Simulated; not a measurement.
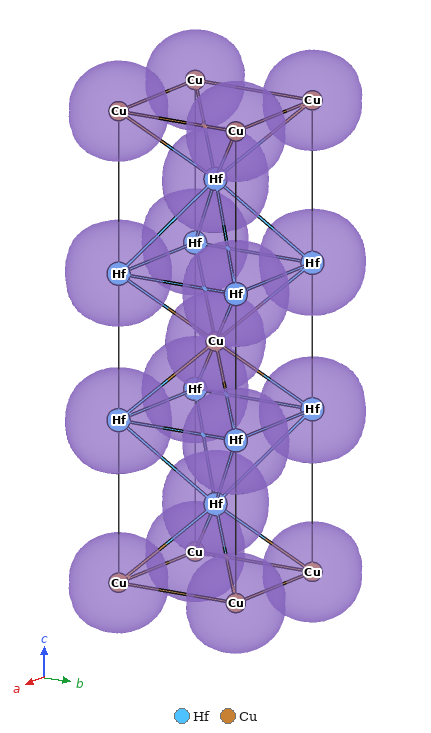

*Hf2Cu. Isosurface of the valence charge density (pseudo) at 0.3 e/Å³ (purple), seen at an oblique angle. Sticks mark near contacts.*

Space group I4/mmm; computed without spin polarisation.

These are results of DFT LDA, scalar-relativistic, plane waves, PAW, not measurements.

Core electrons are frozen (PAW), and the valence fields are smoothed inside the atomic spheres.

```
Hf Cu
1.0
     3.10834    0.00000    0.00000
     0.00000    3.10834    0.00000
     0.00000    0.00000   10.85343
Hf Cu
4 2
Direct
  0.00000 0.00000 0.34476
  0.50000 0.50000 0.84476
  0.50000 0.50000 0.15524
  0.00000 0.00000 0.65524
  0.00000 0.00000 0.00000
  0.50000 0.50000 0.50000
```

Which contacts does the surface bridge?

Answer. At this value the density breaks into separate islands; it holds about 90 % of the electrons treated as valence (semicore included). It bridges none of the near contacts. It is pinched off along the sampled Hf–Cu (2.77 Å), Hf–Hf (3.01 Å), Cu–Cu (3.11 Å) and Hf–Hf (3.11 Å) contacts. On the grid the lowest density along these lines, outside the cores, is 0.25 e/Å³ (Hf–Cu, 2.77 Å), 0.23 e/Å³ (Hf–Hf, 3.01 Å), 0.18 e/Å³ (Cu–Cu, 3.11 Å) and 0.2 e/Å³ (Hf–Hf, 3.11 Å).

A run of the LDA cell relaxation behind this (3 atoms in its input) took 7.7 min of wall time on one thread of Arm Neoverse V1, with a peak memory of 0.99 GiB. Launch command: `dft run input.yaml --threads 1 --pin off --max-ram 3072MiB --backend cpu --events-out ev --progress --plain --runs-dir out`. The host was shared, and the program was a development build.
